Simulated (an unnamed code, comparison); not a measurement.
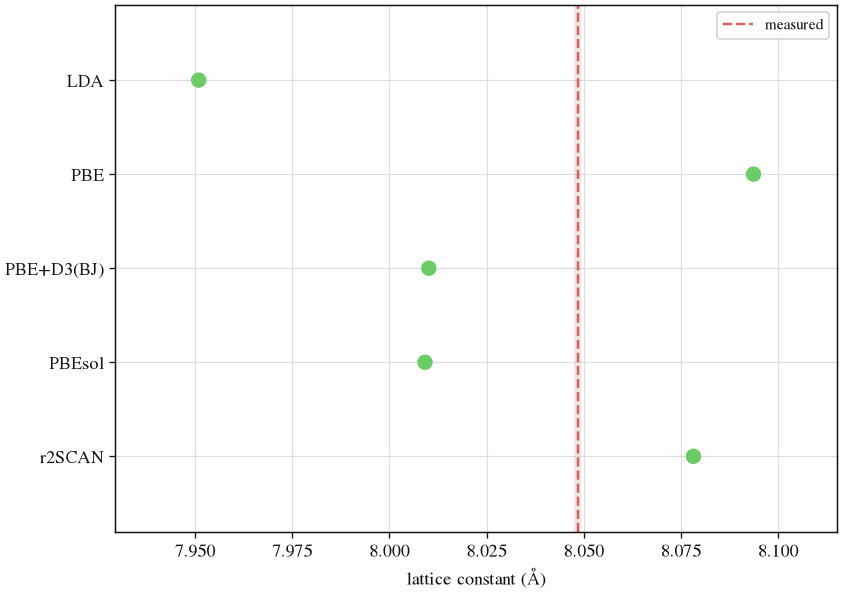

The plot gives the computed lattice constant a (P6_3/mcm, standard setting) by several levels of theory beside the measured value for Zr₅Ge₃ (hexagonal Mn5Si3-type), space group P6_3/mcm (No. 193).

Calculation (unnamed code): density functional and related methods for the ideal system with static nuclei, beside a published experiment.

The measurement: XRD Rietveld refinement; arc-melted polycrystal, under 5% ZrGe2 impurity.

Settings: LDA: 420 eV, k mesh 6×6×6, own relaxed cell; PBE: 420 eV, k mesh 6×6×6, own relaxed cell; PBE+D3(BJ): 420 eV, k mesh 6×6×6, own relaxed cell; PBEsol: 420 eV, k mesh 6×6×6, own relaxed cell; r2SCAN: 500 eV, k mesh 6×6×6, own relaxed cell.

Question: What is the measured value?

Answer: The measured value is 8.0485 ± 0.0009 Å.

Question: Which level comes nearest, and how far is each from the measurement?

Answer: Nearest: r2SCAN. From nearest to farthest: r2SCAN 8.078 (+0.4 %); PBE+D3(BJ) 8.010 (−0.5 %); PBEsol 8.009 (−0.5 %); PBE 8.094 (+0.6 %); LDA 7.951 (−1.2 %) (values in Å).

Caveats: about the measurement: sample contains under 5% ZrGe2 impurity; about the measurement and the calculation: same axis of the same hexagonal phase; measured on powder, presumably at room temperature, against static nuclei.

The computed values:

| source | lattice constant (Å) |
| --- | --- |
| LDA | 7.951 |
| PBE | 8.094 |
| PBE+D3(BJ) | 8.010 |
| PBEsol | 8.009 |
| r2SCAN | 8.078 |
| measured | 8.049 |

Wall-clock times with 16 atoms in the input, where recorded: PBE single point, 10 s; LDA cell relaxation, 3.2 min; PBE cell relaxation, 3.3 min; PBEsol cell relaxation, 3.3 min; PBE+D3(BJ) cell relaxation, 3.4 min; r2SCAN cell relaxation, 5.5 min. They ran on 4 threads of Intel Xeon at 2.5 GHz (Skylake/Cascade Lake). Each time covers all that its run computed. The hosts were shared with other jobs. The unnamed code was a development build.
